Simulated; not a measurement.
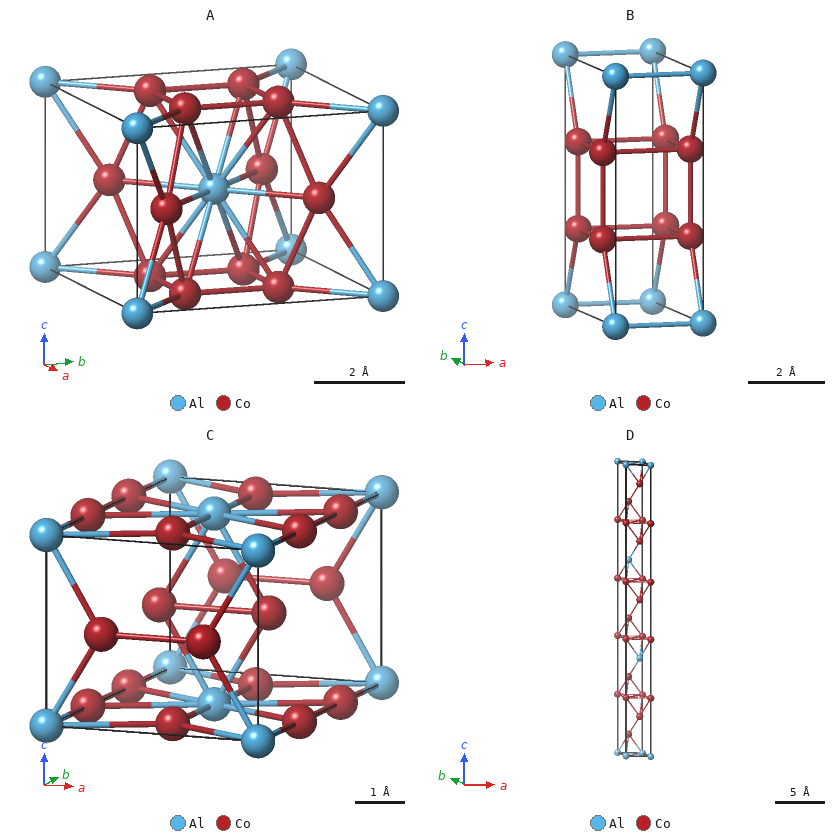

Four structures of AlCo$_{4}$, each relaxed to rest (conventional cells in solid outline, small ones repeated, each panel with its own scale). Method: DFT PBE, scalar-relativistic, plane waves, PAW, with collinear spins.

> Name the structure in each panel.

A: 10 atoms a cell on a body-centred tetragonal lattice, I4/mmm; B: 5 atoms a cell on a primitive orthorhombic lattice, Pmmm; C: 10 atoms a cell on a base-centred orthorhombic lattice, Cmmm; D: 15 atoms a cell on a rhombohedral (trigonal R) lattice, R-3m.

> Rank them by energy, lowest first.

D, then C (+404 meV/atom), A (+479 meV/atom) and B (+760 meV/atom), energies at zero smearing.

> Collect the results in a table.

| panel | structure | E − E(lowest) (meV/atom) | volume (Å³/atom) | gap (eV) |
| --- | --- | --- | --- | --- |
| D | R-3m | 0 | 11.5 | metal |
| C | Cmmm | 404 | 13.1 | metal |
| A | I4/mmm | 479 | 14.4 | metal |
| B | Pmmm | 760 | 14.7 | metal |

Some of these may be structure types tried for this composition rather than known phases, and the most stable form need not be among them. Gaps are taken on the k-mesh, the band path or extra points of each run.

Time and hardware: 4 timed runs behind this (inputs of 5 atoms) needed 57 s to 5.7 min of wall time each, on 4 threads of various AMD EPYC, Arm Neoverse and Intel Xeon processors. Launch command: `dft run input.yaml --threads 4 --pin off --max-ram 8192MiB --backend cpu --events-out ev --progress --plain --runs-dir out`. The hosts were shared with other jobs. The program was a development build.
